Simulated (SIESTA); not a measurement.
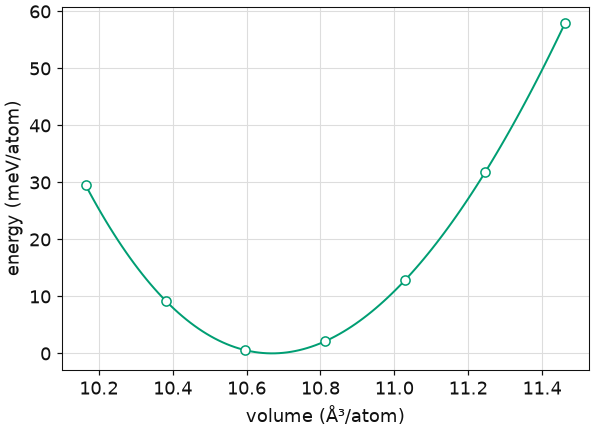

The plot gives the computed energy against volume.

Calculation (SIESTA 5.4.2): DFT in numerical atomic orbitals with pseudopotentials, no spin polarisation; energies at scaled volumes of the given cell, shape and fractions fixed, counted from the fit's minimum, third-order Birch-Murnaghan fit. Level: PBEsol.

For which of these solids was it computed?
A. Pb, Fm-3m (No. 225)
B. TaN, Fm-3m (No. 225)
C. Ta, P6_3/mmc (No. 194)

B, TaN: energy from 0.59 meV/atom to 57.87 meV/atom, V0 10.67 Å³/atom, B0 361 GPa. The others give: Ta, energy from 0.88 meV/atom to 94.95 meV/atom, V0 18.21 Å³/atom, B0 214 GPa; Pb, energy from −0.08 meV/atom to 17.20 meV/atom, V0 30.32 Å³/atom, B0 44.7 GPa.

For Pb, limits of the calculation: mulliken charges of long orbitals; spin-orbit coupling left out, heavy elements.

For Ta, limits of the calculation: mulliken charges of long orbitals; short basis over semicore shells; the atomic fractions, and in a volume scan the shape, are frozen while scaling, which makes layered, chain and framework solids too stiff.

For TaN, limits of the calculation: mulliken charges of long orbitals; short basis over semicore shells.

Cost: 3 timed runs behind this (PBEsol equation of state) took 1.9 to 9.6 min of wall time each, on one thread of various Arm Neoverse and Intel Xeon processors. The hosts were shared with other jobs.
